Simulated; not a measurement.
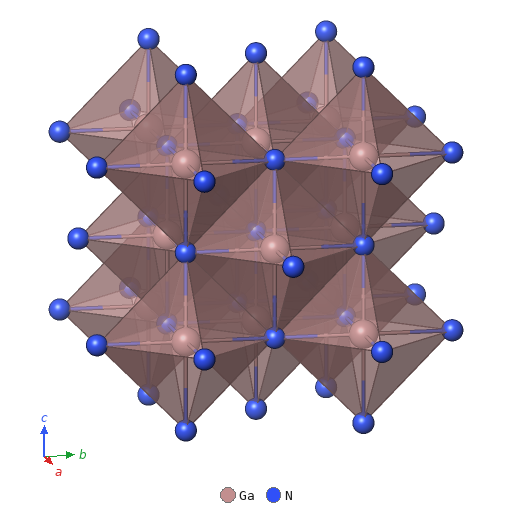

System: GaN, space group Fm-3m (No. 225). The picture shows the conventional cell.

Structure:
```xyz
2
Lattice="0.0000 2.1352 2.1352 2.1352 0.0000 2.1352 2.1352 2.1352 0.0000" Properties=species:S:1:pos:R:3 pbc="T T T"
Ga    0.0000    0.0000    0.0000
N     2.1352    2.1352    2.1352
```

Calculation: plane-wave DFT, no spin polarisation; energies at scaled volumes of the given cell, shape and fractions fixed, counted from the fit's minimum, third-order Birch-Murnaghan fit. Level: PBE0.

k mesh 6×6×6; occupations Fermi–Dirac; smearing width 0.05 eV; potentials built-in PAW; wave cutoff 420 eV; density cutoff 1680 eV.

What does the calculation give for the energy and pressure against volume? The volume takes the values 9.15, 9.35, 9.54, 9.73, 9.93, 10.12, 10.32 Å³/atom.

A third-order Birch–Murnaghan fit gives V0 = 9.31 Å³/atom, B0 = 253 GPa and B′ = 4.5. The energy is 2.25 meV/atom at volume 9.15 Å³/atom and 71.60 meV/atom at 10.32 Å³/atom; the lowest computed point is at volume 9.35 Å³/atom (0.02 meV/atom), and no other minimum shows. The pressure falls from 4.52 GPa at volume 9.15 Å³/atom to −20.71 GPa at 10.32 Å³/atom, and changes sign near 9.31 Å³/atom.

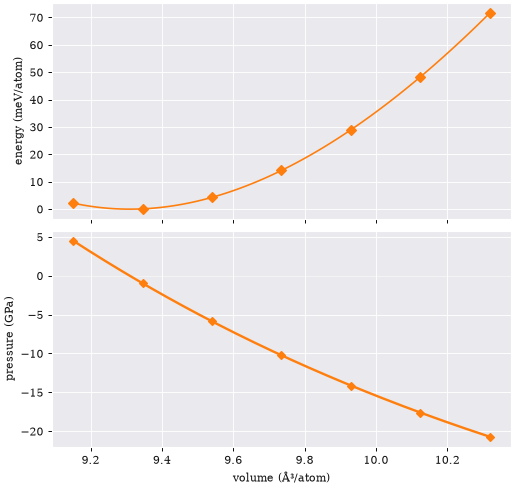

Limits of the calculation: coarse k mesh.

Time and hardware: the PBE0 equation of state behind this (2 atoms in its input) took 1.7 min on 2 threads of AMD EPYC 7R43 (Zen 3). The host was shared with other jobs. The program was a development build.
